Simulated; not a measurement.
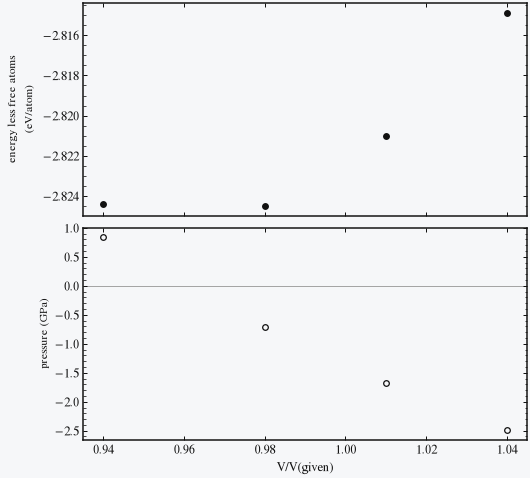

Energy less free atoms and pressure against V/V(given) for Li₃Au, space group Fm-3m (No. 225).

V(given) is 15.64 Å³/atom.

The energy less free atoms is −2.8244 eV/atom at V/V(given) 0.94 and −2.8149 eV/atom at 1.04; the lowest computed point is at V/V(given) 0.98 (−2.8245 eV/atom), and no other minimum shows among the points. The pressure falls from 0.837 GPa at V/V(given) 0.94 to −2.492 GPa at 1.04, and changes sign near 0.96.

How it was computed, with an electronic-structure code: periodic Kohn-Sham DFT of a crystal at fixed atoms, scaled to the stated factor times the given cell; pressure positive in compression, energy less spherical unpolarised free atoms. Level: PBEsol, no spin-orbit coupling.

```
           setting              value
            method  all-electron LAPW
        relativity             scalar
            k mesh           10×10×10
       occupations        Fermi–Dirac
    smearing width            0.03 eV
basis error target       1 (meV/atom)
           nucleus           Gaussian
```

Cell as given: a = 4.456 Å, b = 4.456 Å, c = 4.456 Å, α = 60.00°, β = 60.00°, γ = 60.00°; 4 atoms.

Caveats: no spin-orbit coupling on heavy atoms.

Input of one of the runs behind the figure:
```
crystal:
  lattice:
    - [0.0, 3.1614685154, 3.1614685154]
    - [3.1614685154, 0.0, 3.1614685154]
    - [3.1614685154, 3.1614685154, 0.0]
  atoms:
    - { symbol: Li, position: [0.25, 0.25, 0.25] }
    - { symbol: Li, position: [0.75, 0.75, 0.75] }
    - { symbol: Li, position: [0.5, 0.5, 0.5] }
    - { symbol: Au, position: [0.0, 0.0, 0.0] }
kpoints:
  mp_grid: { grid: [10, 10, 10] }
  band_path:
    path:
      - [0.0, 0.0, 0.0]
      - [0.5, 0.0, 0.5]
      - [0.625, 0.25, 0.625]
      - [0.375, 0.375, 0.75]
      - [0.0, 0.0, 0.0]
      - [0.5, 0.5, 0.5]
      - [0.5, 0.25, 0.75]
      - [0.5, 0.0, 0.5]
    npoints: 5
scf:
  occupations: { method: fermi_dirac, width: 0.03 }
hamiltonian:
  xc: pbesol
  pseudopotentials: { kind: all_electron, lapw: { basis_error: 0.001 } }
output:
  forces: true
  stress: true
  eigenvalues: true
```

Launched with:
```bash
dft run input.yaml --threads 1 --pin off --max-ram 4096MiB --backend cpu --events-out ev --progress --plain --runs-dir out
```

Time and hardware: 4 timed runs behind this (inputs of 4 atoms) needed 18 to 20 s of wall time each, on one thread of Arm Neoverse V1. The hosts were shared, so the times are rough. The program was a development build.
